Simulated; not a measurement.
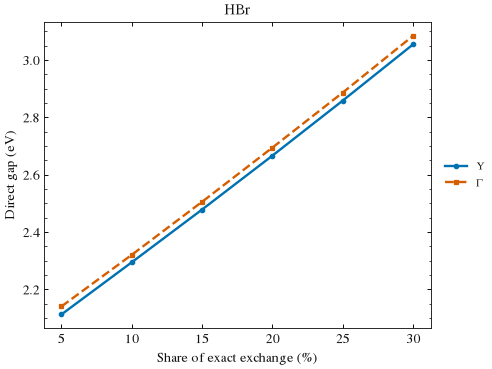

Direct gap at each named k point. In reduced coordinates of the cell that was run, Y is (0, 0.5, 0).

System: HBr, space group P1 (No. 1), close to Fmm2, 2 atoms in the cell; a = 3.35 Å, b = 4.37 Å, c = 4.57 Å, α = 81.92°, β = 68.49°, γ = 67.45°. The share of short-range exact exchange is varied in a hybrid of HSE form (ω = 0.2 Å⁻¹). Computed with an electronic-structure code: built-in PAW, no spin polarisation, no spin-orbit coupling, 5×4×3 k mesh, 420 eV cutoff, Fermi-Dirac smearing of 0.05 eV.

Question: How does each gap move from 5 % to 30 %?

Answer: Y rises by 0.94 eV and Γ rises by 0.94 eV.

Question: How fast do these gaps move with the share?

Answer: Straight lines have slopes of +0.38 at Y and +0.38 at Γ (eV for each 10 % of exact exchange).

The values:
| exact exchange | Y (eV) | Γ (eV) |
| --- | --- | --- |
| 5 % | 2.11 | 2.14 |
| 10 % | 2.29 | 2.32 |
| 15 % | 2.48 | 2.50 |
| 20 % | 2.67 | 2.69 |
| 25 % | 2.86 | 2.89 |
| 30 % | 3.05 | 3.08 |

The smallest gap over all k points computed is 1.74, 1.98, 2.23, 2.47, 2.72 and 2.93 eV in turn; it lies up to 0.37 eV under the lowest value plotted. The k mesh is coarse, so the values aren't converged, least of all with exact exchange. Spin-orbit coupling is left out, which matters for Br. The PAW data sets were made with another functional. The cell comes from a database of computed structures, and whether it is the stable form of this composition wasn't checked. A mesh with an odd division misses points of the zone boundary, where a smaller gap can lie.

Run times: 6 timed runs behind this (inputs of 2 atoms) took 26 to 39 s of wall time each (median 30 s), on 2 threads of Intel Xeon at 2.7 GHz. Launch command: `dft run input.yaml --threads 2 --pin off --max-ram 5632MiB --backend cpu --events-out ev --progress --plain --runs-dir out`. The hosts were shared, so the times are rough. The program was a development build.
